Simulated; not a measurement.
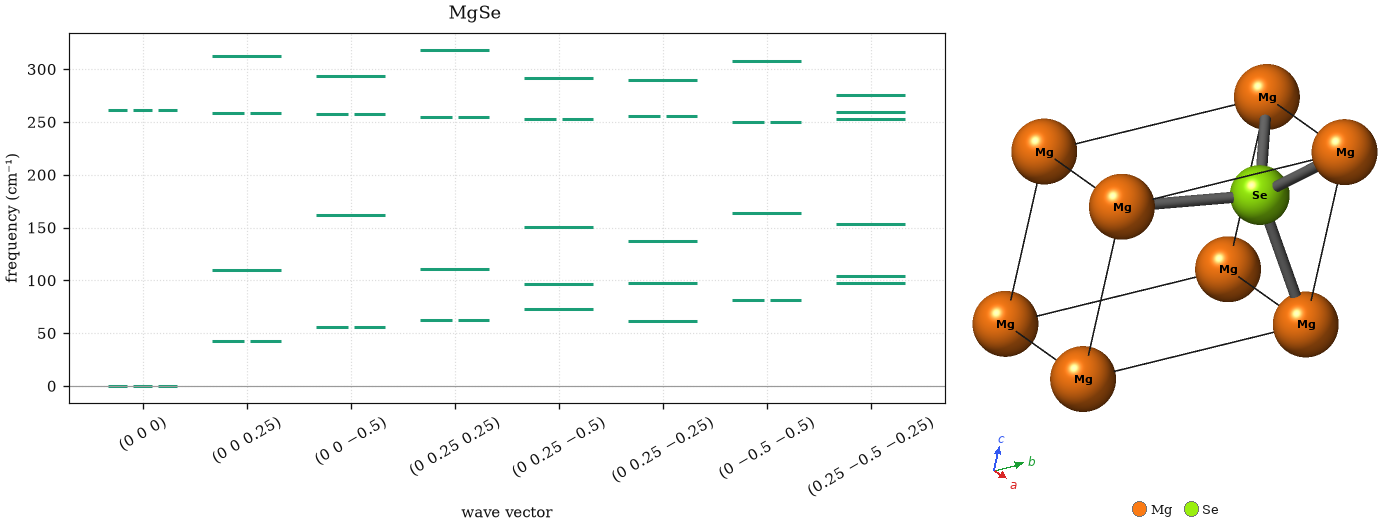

The plot gives the computed phonon frequencies at several wave vectors (in fractions of the reciprocal vectors of the given cell) for MgSe, space group F-43m (No. 216). Imaginary frequencies are drawn as negative. The cell is drawn beside the plot.

Structure:
```yaml
crystal:
  lattice:
    - [0.00000, 2.99750, 2.99750]
    - [2.99750, 0.00000, 2.99750]
    - [2.99750, 2.99750, 0.00000]
  atoms:
    - { symbol: Mg, position: [0.00000, 0.00000, 0.00000] }
    - { symbol: Se, position: [0.75000, 0.75000, 0.75000] }
```

Method: harmonic phonon frequencies at the irreducible points of a q mesh with atoms at rest in the given cell, q in fractions of the reciprocal cell vectors, no long-range term at q = 0, imaginary frequencies are negative, the first points where there are many; plane waves with PAW datasets. Level: PBE, no spin polarisation.

wave cutoff 420 eV; k mesh 8×8×8; occupations fixed; pressure 0 GPa; phonon method linear response; q mesh 4×4×4.

Q: Are there unstable modes?

A: No frequency is imaginary, so the structure is stable to these displacements at the wave vectors computed.

Q: What is the highest frequency?

A: The highest mode among the wave vectors computed lies at 318.4 cm⁻¹, at (0 0.25 0.25) (at the zone centre itself the field of polar modes is left out).

The PBE phonon run behind this took 4.8 min on one thread of AMD EPYC 9B14 (Zen 4), with a peak memory of 1.3 GiB. Launch command: `dft run input.yaml --threads 1 --pin off --max-ram 2560MiB --backend cpu --events-out ev --progress --plain --runs-dir out`. The host was shared, and the program was a development build.
